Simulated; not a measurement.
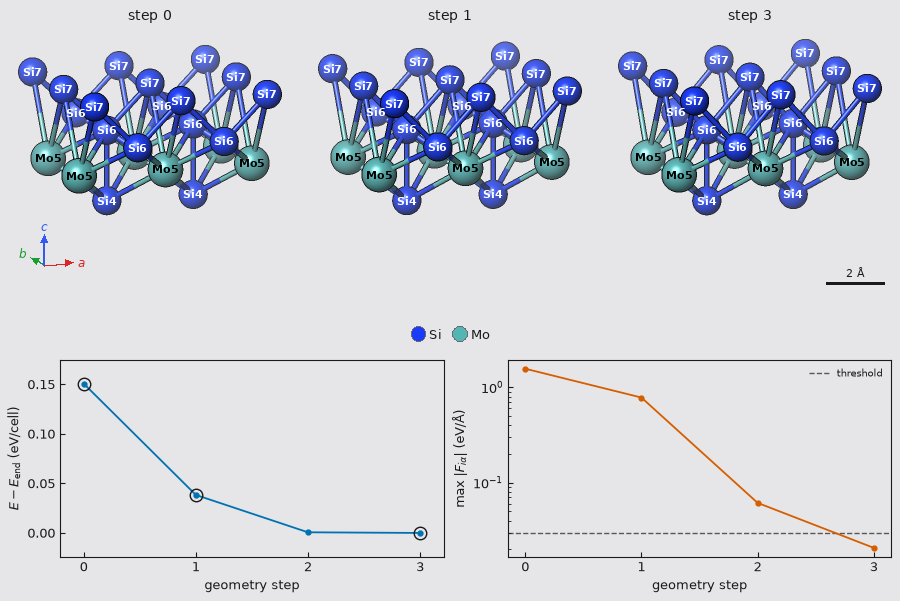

Frames of a constrained relaxation of a slab of composition Si5Mo2 (cut from the I4/mmm phase), marked on the history of the run. Style: ball-and-stick. Shown: the atoms within 5.0 Å of the atom that moves most (axes of the 3 × 3 repeat of the cell, outlined in the plane, without the vacuum), slightly off an axis.

Case: Si put at a bridge Si-Si site. The slab is the (0 0 1) face of Si2Mo with Si on it. 3 atoms are held fixed.

These are results of an electronic-structure code, DFT PBEsol, scalar-relativistic, plane waves, PAW, not measurements. Set-up: plane-wave cutoff 420 eV; k-point mesh 9 × 9 × 1; occupations gaussian; smearing width 0.1 eV; no spin polarisation; dipole correction; atoms relaxed in a fixed cell; force threshold 0.03 eV/Å; at most 70 steps.

Question: Describe the path.

Answer: Over 3 geometry steps the energy falls by 0.151 eV per cell of the calculation. The largest force component left free by the constraints goes from 1.6 to 0.021 eV/Å. The atom that moves furthest is Si7 (0.21 Å along the normal (+c)). Largest moves by element: Si 0.21 Å, Mo 0.04 Å. The cell doesn't change. Among the contacts that change: Mo5–Si7 3.183 → 3.336 Å, Si6–Si7 2.231 → 2.370 Å, Si4–Si6 2.500 → 2.522 Å, Si4–Mo5 2.606 → 2.626 Å. Among the angles between lasting bonds that change: Si6–Si7–Si6 91.3° → 84.6°. From step 0 to 1: Si7 moves most (0.12 Å), energy −0.112 eV per cell of the calculation. From step 1 to 3: Si7 moves most (0.09 Å), energy −38.4 meV per cell of the calculation.

Limits of the set-up: the periodic images lie only 3.2 Å apart, so the values are limited by the cell's size.

Cost: the PBEsol relaxation behind this (7 atoms in its input) took 47 s on one thread of Intel Xeon Platinum 8559C (Emerald Rapids), with a peak memory of 0.58 GiB. Launch command: `dft run input.yaml --threads 1 --pin off --max-ram 2560MiB --backend cpu --events-out ev --progress --plain --runs-dir out`. The host was shared, and the program was a development build.
